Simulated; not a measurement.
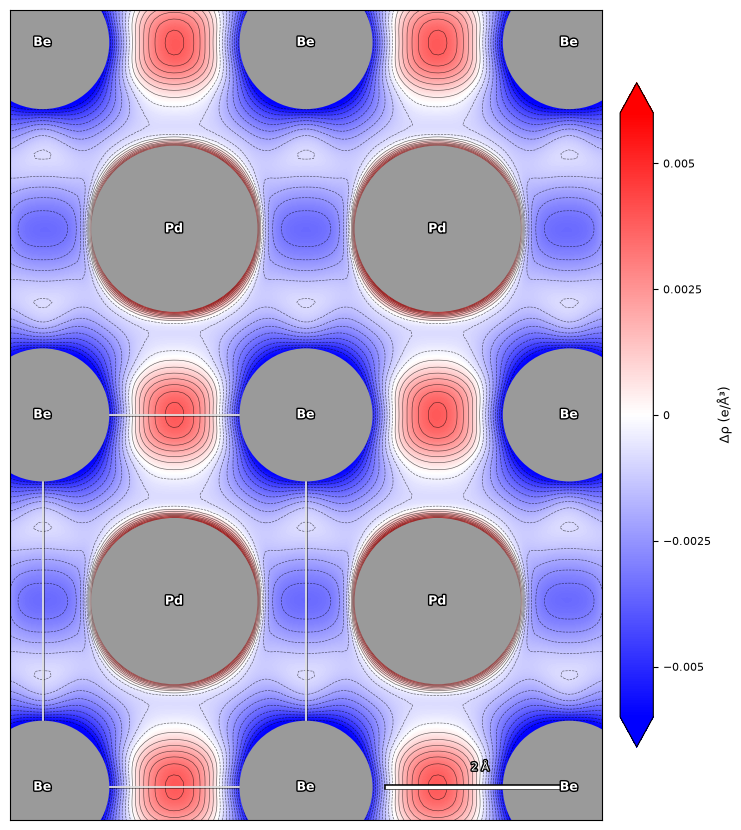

BePd: difference of two self-consistent densities at the same geometry, ρ(r2SCAN) − ρ(PBE), on the (110) plane of the conventional cell. Grey discs cover the cores, where the PAW densities can't be compared. Cores are masked to 0.7 Å (Be) and 0.9 Å (Pd).

Space group Pm-3m.

Both runs: unnamed code, scalar-relativistic, plane waves and PAW, same cutoff, k-points and PAW files (made with PBE).

```xyz
2
Lattice="2.8130 0.0000 0.0000 0.0000 2.8130 0.0000 0.0000 0.0000 2.8130" Properties=species:S:1:pos:R:3 pbc="T T T"
Be    0.0000    0.0000    0.0000
Pd    1.4065    1.4065    1.4065
```

**What differs between the two levels of theory?**

Against PBE, and outside the masked cores, the largest gain, 0.004 e/Å³, lies 1.4 Å from a beryllium nucleus and 2.0 Å from a palladium one, and the largest loss lies at the edge of the masked core of Be.
- Bader charges are Be +1.43 and Pd −1.43 e with PBE and Be +1.52 and Pd −1.52 e with r2SCAN. Among metals such charges hang on how the charge between the atoms is shared out.
- At this volume the pressure is 3 GPa with PBE and 0 GPa with r2SCAN.

Run times: 17 s (r2SCAN) and 21 s (base cell), on 1 thread of Arm Neoverse N1, with other jobs on the host.
